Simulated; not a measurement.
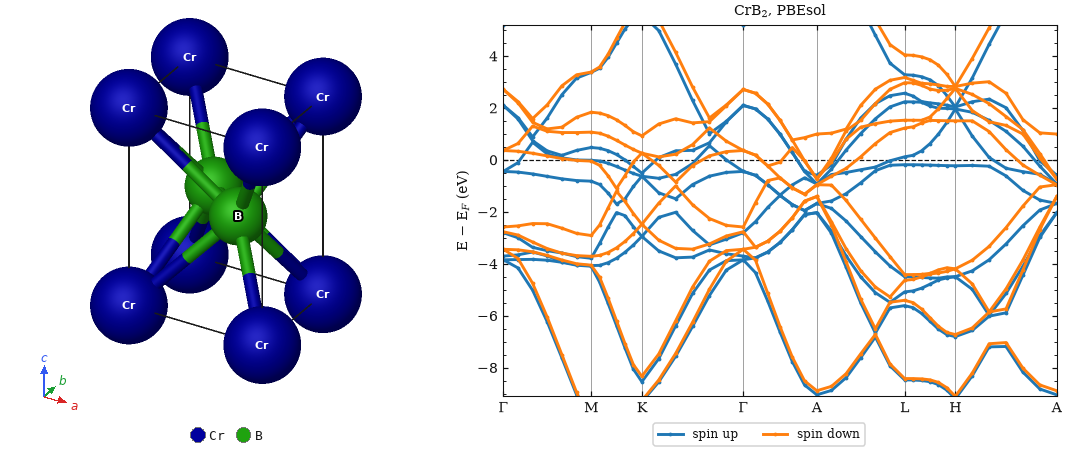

Band structure, beside the structure. Energies are counted from the Fermi level. The path runs straight from each named point to the next. The path has few k points, so lines between them are rough.

The material is AlB2-type CrB2, space group P6/mmm (No. 191), 3 atoms in the cell; a = 2.970 Å, c = 3.070 Å (hexagonal axes).

Level of theory: PBEsol, all-electron LAPW, collinear spin, ferromagnetic start, no spin-orbit coupling, 10×10×9 k mesh, Fermi-Dirac smearing of 0.05 eV.

Q: Does this material conduct, going by its bands?

A: A metal: bands cross the Fermi level along this path.

The run ends ferromagnetic, with 1.15 μB a cell. The magnetic state is the one that this start led to; another may lie lower. The cell is at −11 GPa in this functional. Bands are joined in order of energy, so crossings between the computed points show as kinks or gaps.

A run of the PBEsol band structure behind this (3 atoms in its input) took 9.5 s (wall time) on 4 threads of AMD EPYC 7R43 (Zen 3), with a peak memory of 0.46 GiB. The host was shared, and the program was a development build.
